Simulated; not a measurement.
Start from this file.

```cif
data_structure
_symmetry_space_group_name_H-M 'C m c 21'
_symmetry_Int_Tables_number 36
_cell_length_a 12.4167
_cell_length_b 7.1755
_cell_length_c 6.8073
_cell_angle_alpha 90.000
_cell_angle_beta 90.000
_cell_angle_gamma 90.000
_cell_volume 606.50
loop_
_atom_site_label
_atom_site_type_symbol
_atom_site_symmetry_multiplicity
_atom_site_Wyckoff_symbol
_atom_site_fract_x
_atom_site_fract_y
_atom_site_fract_z
_atom_site_occupancy
Al1 Al 8 b 0.16934 0.83593 0.50009 1
In1 In 4 a 0.50000 0.82770 0.50109 1
As1 As 8 b 0.17646 0.84303 0.86611 1
As2 As 4 a 0.50000 0.81464 0.89301 1
```

Q: Interpret the file: composition, symmetry and coordination.

A: It has the composition Al2InAs3. It belongs to space group Cmc2_1 (No. 36) and has a base-centred orthorhombic lattice. One cell contains 8 Al, 4 In, 12 As, 24 atoms in all. The polyhedra are AlAs4 tetrahedra and InAs4 tetrahedra; they share corners. Al is linked to four As in a tetrahedral arrangement at 2.47 to 2.49 Å. Each In atom has four As in a tetrahedral arrangement at 2.67 Å around it. As takes two kinds of site: 8b with three Al and one In in a distorted tetrahedral arrangement (2.48 to 2.49 Å to Al, 2.67 Å to In); 4a with two In and two Al in a distorted tetrahedral arrangement (2.67 Å to In, 2.47 Å to Al). The bonds build a three-dimensional framework.

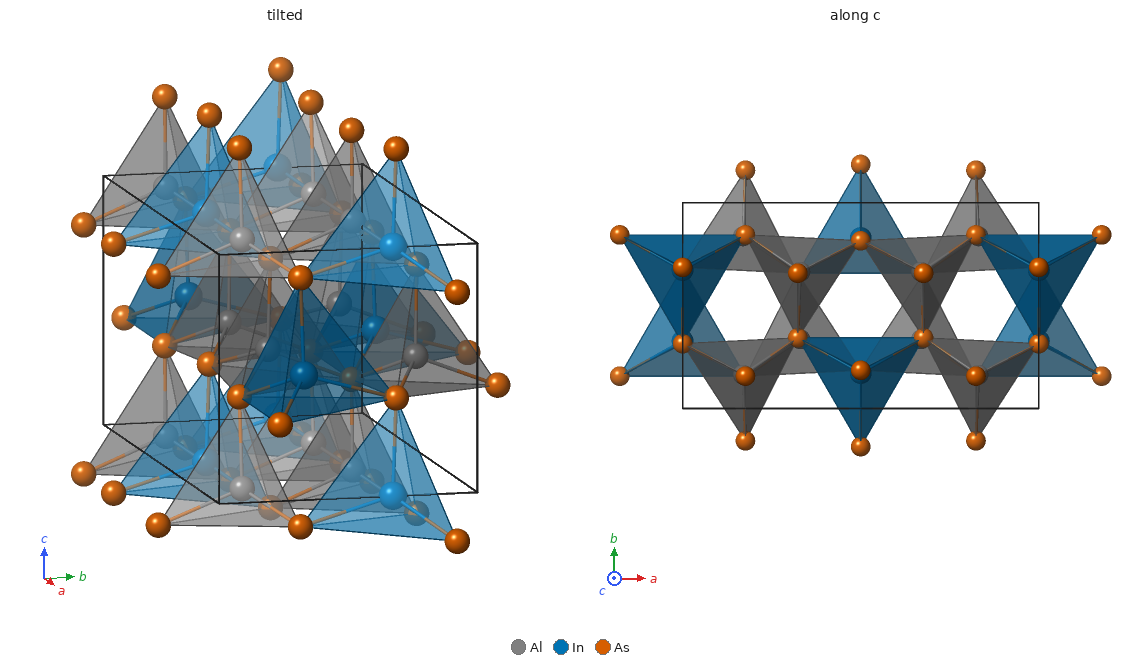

Crystal structure, polyhedral style, seen slightly off an axis and along the c axis. The wireframe shows the conventional unit cell. Some atoms of the next cells are drawn as well.

It derives from a structure listed in the Materials Project, with elements exchanged, so it need not be a known form of the compound. Earlier steps of the study may have refined or changed the cell and positions. It went into a calculation with the program.

Run time: the run behind this (12 atoms in its input, 3 SCF iterations) needed 3.7 min (wall time) on 2 threads of Arm Neoverse V1, with a peak memory of 1.1 GiB. Command: `dft run input.yaml --threads 2 --pin off --max-ram 5120MiB --backend cpu --events-out ev --progress --plain --runs-dir out`. The host was shared with other jobs. The program was a development build.
